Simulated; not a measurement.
NiO$_{2}$

```cif
data_structure
_symmetry_space_group_name_H-M 'P 1'
_symmetry_Int_Tables_number 1
_cell_length_a 2.7610
_cell_length_b 2.7610
_cell_length_c 4.5559
_cell_angle_alpha 90.000
_cell_angle_beta 90.000
_cell_angle_gamma 120.000
_cell_volume 30.08
loop_
_atom_site_label
_atom_site_type_symbol
_atom_site_fract_x
_atom_site_fract_y
_atom_site_fract_z
_atom_site_occupancy
Ni1 Ni 0.00000 0.00000 0.50000 1
O1 O 0.66667 0.33333 0.70604 1
O2 O 0.33333 0.66667 0.29396 1
```

Space group P-3m1; a cell that goes back to a database of computed crystals (as listed there, or changed since), not necessarily the ambient phase; not relaxed (largest force 0.5 eV/Å); computed pressure about 12 GPa in this cell; computed without spin polarisation.

All numbers below come from an electronic-structure code, DFT, PBE, PAW with the program's default frozen-core files, scalar-relativistic.

In a PAW calculation such maps are meaningful between the atoms, not at the nuclei.

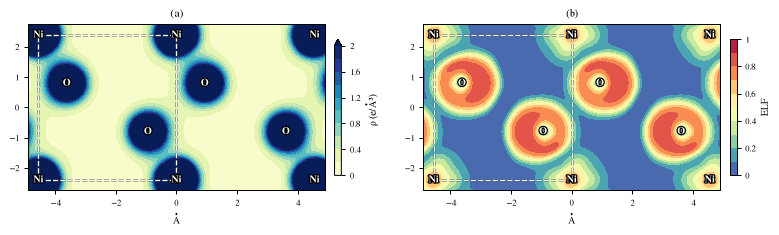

Figure 1. (a) valence electron density; (b) ELF on the (110) plane of the conventional cell.

What do the fields say about this system?

Answer. The section cuts through Ni and O sites. Ni–O (1.85 Å): ρ is about 0.87 e/Å³ halfway; the ELF peaks at about 0.85 in the valence shell of O, 0.6 Å from its nucleus, and is about 0.30 at the midpoint. The density dies away to nearly zero in the voids. The features right at Ni lie inside the PAW spheres, where the map follows smoothed inner orbitals and isn't to be read closely.

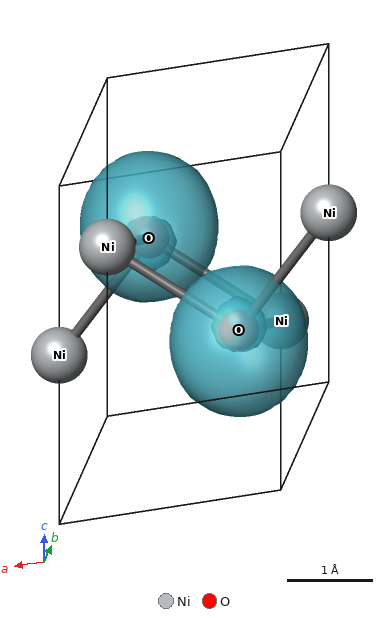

Figure 2. Isosurface of the ELF at 0.65 (cyan), seen at an oblique angle. Only the valence region is drawn (cores and ρ < 0.01 e/Å³ removed). Sticks mark near contacts.

What do the ELF domains correspond to?

Answer. At this value the surface marks out two regions wrapped around O (the valence shell of each), counted in one cell of 3 atoms. Any copies at cell faces, edges or corners count once.

Does the calculation give a band gap?

Answer. It is gapped, with a Kohn–Sham gap of 1.2 eV at the computed k-points (the band edges may lie off the mesh, which would make the gap smaller).

Run time: the run behind this (3 atoms in its input) took 1.4 s on 2 threads of Arm Neoverse V1, with a peak memory of 0.29 GiB. The command was `dft run input.yaml --threads 2 --pin off --max-ram 6144MiB --backend cpu --events-out ev --progress --plain --runs-dir out`. The host was shared, so the time is rough. The program was a development build.
